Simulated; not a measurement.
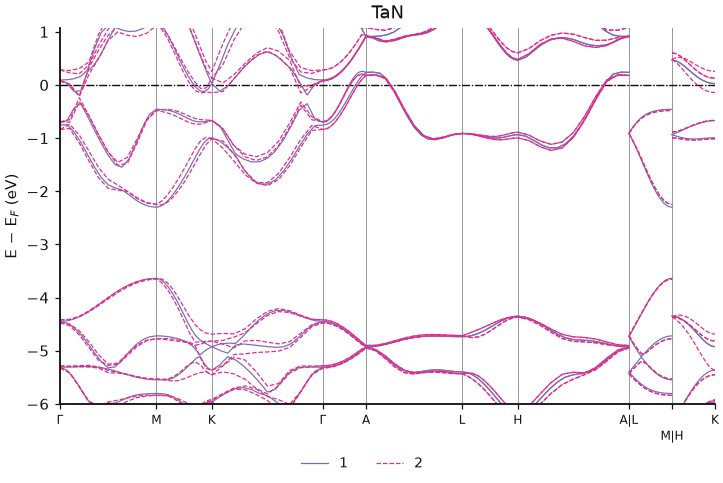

Band structures of TaN, space group P6_3mc (No. 186), 4 atoms in the cell, by two methods on the same cell. Each is counted from its own Fermi level.

Which curve is which? The methods: PBE+SOC, LDA.

1 is LDA; 2 is PBE+SOC. LDA gives a metal and PBE+SOC gives a metal. Spin-orbit coupling splits levels that are degenerate without it.

Settings. LDA: DFT LDA, scalar-relativistic, plane waves, PAW, no spin polarisation, 18×18×8 k mesh, 420 eV cutoff, Gaussian smearing of 0.1 eV. PBE+SOC: DFT PBE, spin-orbit coupling, plane waves, PAW, 18×18×8 k mesh, 420 eV cutoff, Gaussian smearing of 0.1 eV.

Timing: of two timed runs behind this (inputs of 4 atoms), the shorter took 42 s of wall time and the longer 57 s, on one thread of AMD EPYC 9R45 (Zen 5). The hosts were shared with other jobs. The program was a development build.
